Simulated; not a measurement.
System: ScAl3.

```xyz
4
Lattice="4.0713 0.0000 0.0000 0.0000 4.0713 0.0000 0.0000 0.0000 4.0713" Properties=species:S:1:pos:R:3 pbc="T T T"
Sc    0.0000    0.0000    0.0000
Al    2.0356    0.0000    2.0356
Al    0.0000    2.0356    2.0356
Al    2.0356    2.0356    0.0000
```

Space group Pm-3m; a cell that goes back to a database of computed crystals (as listed there, or changed since), not necessarily the ambient phase.

Level of theory: DFT PBEsol, scalar-relativistic, plane waves, PAW.

Question: Predict the valence pseudo-density and electron localisation function between the atoms.

Answer: Sc–Al (2.88 Å): ρ is about 0.18 e/Å³ halfway; the ELF peaks at about 0.60 in the valence shell of Al, 1.0 Å from its nucleus, and is about 0.30 at the midpoint (no shared electron pair shows on this line).
Al–Al (2.88 Å): ρ at the midpoint is about 0.21 e/Å³; the ELF peaks at about 0.70 between the atoms.

Question: Does the calculation make it a metal, or give it a gap?

Answer: It is gapless in this calculation (a metal or semimetal).

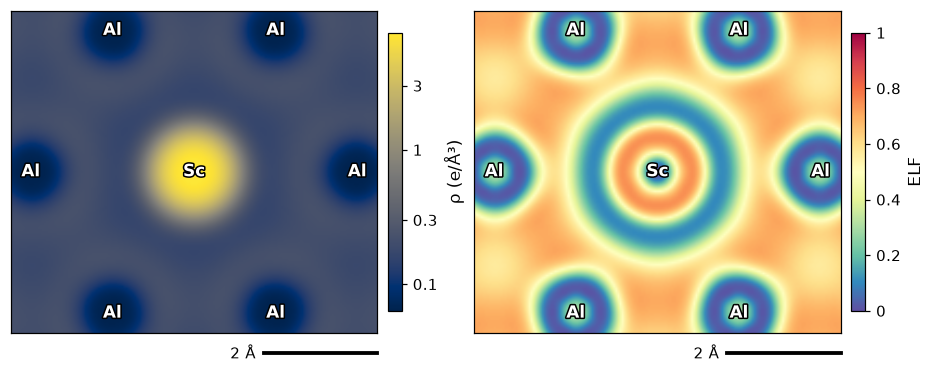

Computed valence pseudo-density and electron localisation function on the (111) plane of the conventional cell, in this order. 

A run of the PBEsol single point behind this (4 atoms in its input) took 4.9 s of wall time on one thread of Arm Neoverse V2, with a peak memory of 0.36 GiB. The command was `dft run input.yaml --threads 1 --pin off --max-ram 2560MiB --backend cpu --events-out ev --progress --plain --runs-dir out`. The host was shared, so the time is rough. The program was a development build.
